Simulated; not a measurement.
System: Ni₅Ge₃.

Input

```
crystal:
  lattice:
    - [5.3434504848, -3.3276434423, 0.0014759122]
    - [5.3434504848, 3.3276434423, 0.0014759122]
    - [-3.2286649939, 0.0, 5.3911922543]
  atoms:
    - { symbol: Ni, position: [0.3286081982, 0.8199288908, 0.14836773] }
    - { symbol: Ni, position: [0.1800711092, 0.6713918018, 0.35163227] }
    - { symbol: Ni, position: [0.6713918018, 0.1800711092, 0.85163227] }
    - { symbol: Ni, position: [0.8199288908, 0.3286081982, 0.64836773] }
    - { symbol: Ni, position: [0.0, 0.5, 0.5] }
    - { symbol: Ni, position: [0.5, 0.0, 0.0] }
    - { symbol: Ni, position: [0.2598671146, 0.087028255, 0.5856574217] }
    - { symbol: Ni, position: [0.912971745, 0.7401328854, 0.9143425783] }
    - { symbol: Ni, position: [0.7401328854, 0.912971745, 0.4143425783] }
    - { symbol: Ni, position: [0.087028255, 0.2598671146, 0.0856574217] }
    - { symbol: Ge, position: [0.1061882155, 0.8938117845, 0.75] }
    - { symbol: Ge, position: [0.8938117845, 0.1061882155, 0.25] }
    - { symbol: Ge, position: [0.4159585108, 0.2854655784, 0.4527643135] }
    - { symbol: Ge, position: [0.7145344216, 0.5840414892, 0.0472356865] }
    - { symbol: Ge, position: [0.5840414892, 0.7145344216, 0.5472356865] }
    - { symbol: Ge, position: [0.2854655784, 0.4159585108, 0.9527643135] }
basis:
  ecutwfc: 420
kpoints:
  mp_grid: { grid: [8, 8, 8] }
  band_path:
    path:
      - [[0.0, 0.0, 0.0], [-0.38168472, 0.38168472, 0.0]]
      - [[-0.61831528, -0.38168472, 0.0], [-0.5, -0.5, 0.0], [0.0, 0.0, 0.0], [-0.5, -0.5, 0.5], [-0.73332409, -0.26667591, 0.5]]
      - [[-0.26667591, 0.26667591, 0.5], [0.0, 0.0, 0.5], [0.0, 0.0, 0.0]]
      - [[-0.5, 0.0, 0.5], [0.0, 0.0, 0.0], [-0.5, 0.0, 0.0]]
    npoints: 10
hamiltonian:
  xc: pbesol
scf:
  occupations: { method: gaussian, width: 0.1 }
  n_extra_bands: 40
output:
  forces: true
  stress: true
  eigenvalues: true
  populations: true
  dos: { projected: true, de: 0.02, nscf_kmesh: { grid: [12, 12, 12] } }
  bader: false
  write_density: true
  write_potential: true
  elf: true
  volumetric_format: npy
```

Command:

```sh
dft run input.yaml --threads 4 --pin off --max-ram 10240MiB --backend cpu --events-out ev --progress --plain --runs-dir out
```

Below, planes, directions and counts refer to the conventional cell (a = 10.69 Å, b = 6.66 Å, c = 6.28 Å, α = 90.00°, β = 120.90°, γ = 90.00°).

Space group C2/c; a cell that goes back to a database of computed crystals (as listed there, or changed since), not necessarily the ambient phase; computed without spin polarisation.

Theory: DFT PBEsol, scalar-relativistic, plane waves, PAW.

Question: Predict the valence pseudo-density and electron localisation function between the atoms.

Answer: Ni–Ge (2.33 Å): ρ at the midpoint is about 0.47 e/Å³; the ELF is about 0.40 at the midpoint.
Ni–Ni (2.49 Å): ρ is about 0.33 e/Å³ halfway; the ELF is about 0.25 at the midpoint (no localised pair shows between them).
Ni–Ge (2.42 Å): the density is about 0.42 e/Å³ at the midpoint; the ELF is about 0.40 at the midpoint.
Ni–Ni (2.53 Å): the density is about 0.32 e/Å³ at the midpoint; the ELF is about 0.25 at the midpoint; no localised pair shows between them.

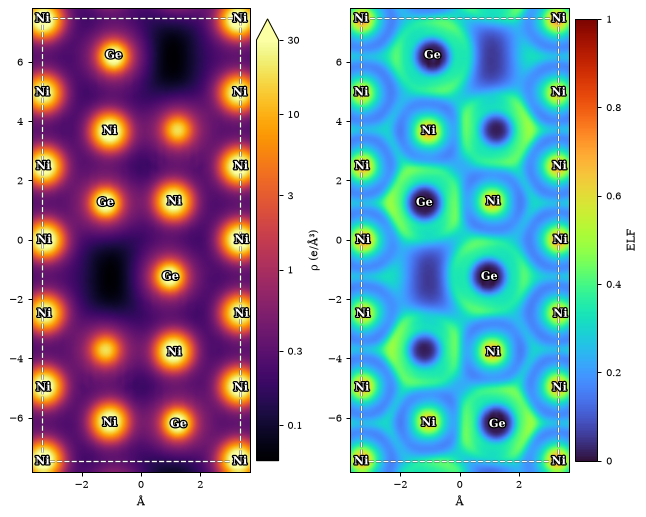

Computed valence pseudo-density and electron localisation function on the (101) plane of the conventional cell, in this order. Atoms just off the plane (Ge, 0.3 Å away) can leave unmarked features too.

The density is the valence pseudo-density of a PAW calculation; it isn't the true density close to the nuclei.

Cost: the PBEsol single point behind this (16 atoms in its input) took 4.7 min of wall time on 4 threads of virtual AMD Turin (Zen 5), with a peak memory of 7.7 GiB. The host was shared, and the program was a development build.
